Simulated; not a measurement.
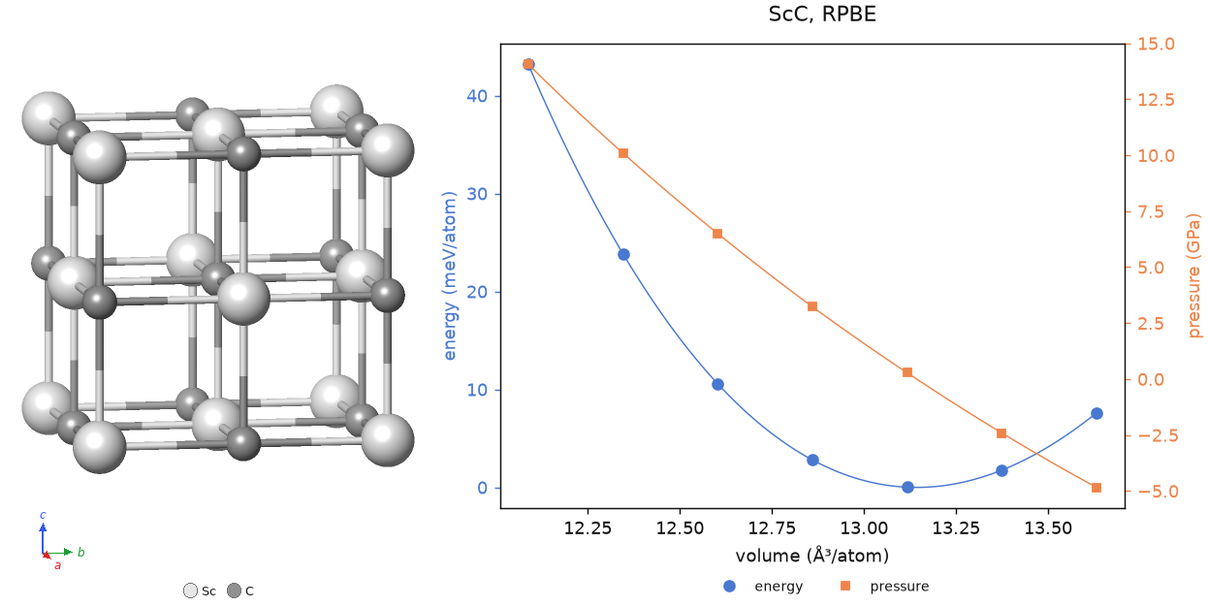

The picture above shows the energy and pressure against volume for ScC, space group Fm-3m (No. 225). The conventional cell is drawn beside the plot.

The given structure:
```xyz
2
Lattice="0.0000 2.3429 2.3429 2.3429 0.0000 2.3429 2.3429 2.3429 0.0000" Properties=species:S:1:pos:R:3 pbc="T T T"
Sc    0.0000    0.0000    0.0000
C     2.3429    2.3429    2.3429
```

How it was computed, with an electronic-structure code: all-electron LAPW DFT, no spin polarisation; energies at scaled volumes of the given cell, shape and fractions fixed, counted from the fit's minimum, third-order Birch-Murnaghan fit. Level: RPBE.

- k mesh: 10×10×10
- occupations: Fermi–Dirac
- smearing width: 0.1 eV
- potentials: all electron LAPW, scalar relativistic
- program settings: basis error eV/atom 0.001

### Give the fitted equation-of-state parameters.

A third-order Birch–Murnaghan fit gives V0 = 13.14 Å³/atom, B0 = 142 GPa and B′ = 4.0.

### Read off the course of the pressure.

It falls from 14.06 GPa at volume 12.09 Å³/atom to −4.84 GPa at 13.63 Å³/atom, and changes sign near 13.14 Å³/atom.

The RPBE equation of state behind this (2 atoms in its input) took 21 s of wall time on one thread of AMD EPYC 9R14 (Zen 4). The host was shared with other jobs. The program was a development build.
